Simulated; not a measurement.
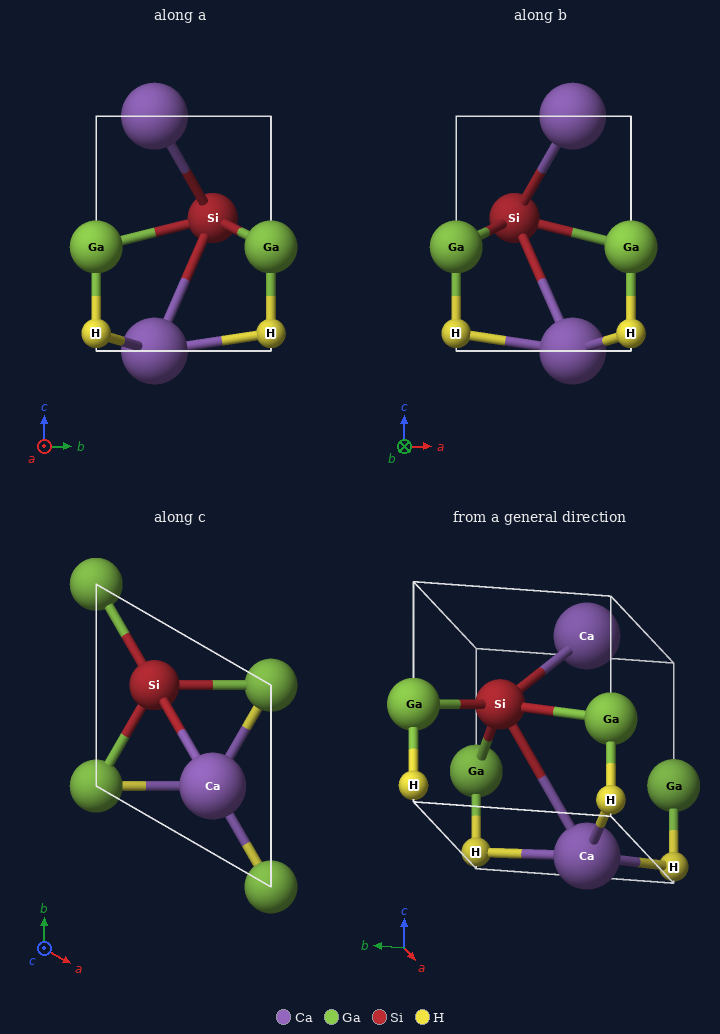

Drawn in the ball-and-stick manner and seen along the a axis, along the b axis, along the c axis and from a general direction. The conventional unit cell is drawn as a box.

The bonds drawn are Ca–H up to 2.79 Å, Ca–Si up to 3.73 Å, Ga–H up to 2.09 Å, Ga–Si up to 3.03 Å (cut-off distances).

**What is the chemical formula?**

CaGaSiH. The cell holds 1 Ca, 1 Ga, 1 Si, 1 H, counting shared atoms by their share.

**What kind of lattice is this?**

Primitive hexagonal lattice; the crystal system is trigonal.

**What space-group symmetry does the structure have?**

P3m1 (No. 156), with Ca on 1c, Ga on 1a, Si on 1b and H on 1a.

**What kind of network do the bonds form?**

With all bonds counted the structure is a three-dimensional framework. Leaving out the bonds to Ca, what remains is GaSiH layers parallel to (001).

Starting structure: a structure as deposited in the Crystallography Open Database. Earlier steps of the study may have refined or changed the cell and positions. It was the input of a calculation with the program.

Cost: the PBEsol single point behind this (16 atoms in its input) needed 4.3 s on 4 threads (processor not recorded). Command: `dft run input.yaml --threads 4 --pin off --max-ram 5120MiB --backend cpu --events-out ev --progress --plain --runs-dir out`. The program was a development build.
